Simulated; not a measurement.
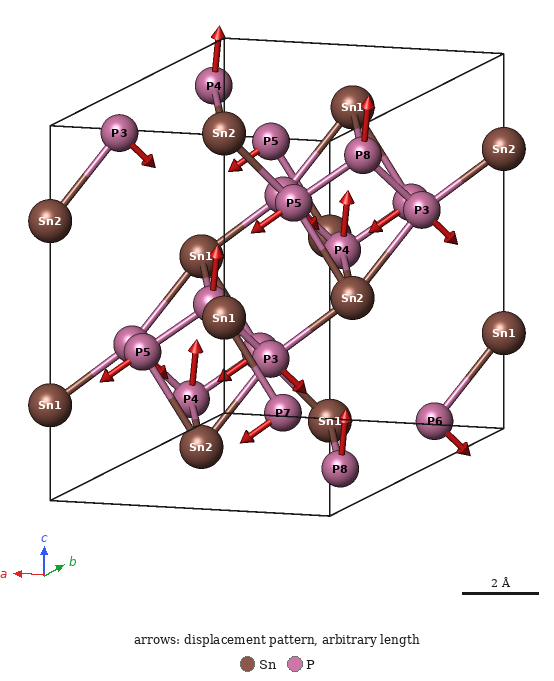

Normal modes of crystalline SnP$_{3}$, space group R-3m (No. 166), at the zone centre. The optical levels lie at 70 (×2), 80, 122, 125, 131 (×2), 132 (×2), 225 (×2), 250 (×2), 308, 325, 361, 385 (×2), 388 (×2), 392 cm⁻¹. One mode is drawn. The red arrows are the displacements of the atoms (eigenvector over the root of the mass), of arbitrary overall length and sign. The picture is a ball-and-stick view of the conventional cell (3 times the calculation's cell), seen from a free direction. Lengths and directions refer to the drawn axes.

All numbers below come from DFT PBE, scalar-relativistic, plane waves, PAW. (plane-wave cutoff 420 eV; k-point mesh 6 × 6 × 6; occupations fermi dirac; smearing width 0.15 eV; no spin polarisation)

The frequencies depend somewhat on the k-mesh and the smearing.

Question: Which of these frequencies is the drawn mode's?

Answer: The level at 388 cm⁻¹. This is the E_u mode (doubly degenerate; one member of the set is drawn), optical level 13 of 14, counted from below, infrared-active by symmetry. The Sn atoms hardly move; it stretches the shortest P–P bonds (2.24 Å). The crystal is a metal, so free carriers screen the infrared response.

Timing: the PBE phonon run behind this needed 24 min of wall time on one thread of Intel Xeon at 2.5 GHz (Skylake/Cascade Lake), with a peak memory of 2.2 GiB. Launch command: `dft run input.yaml --threads 1 --pin off --max-ram 2560MiB --backend cpu --events-out ev --progress --plain --runs-dir out`. The host was shared, so the time is rough. The program was a development build.
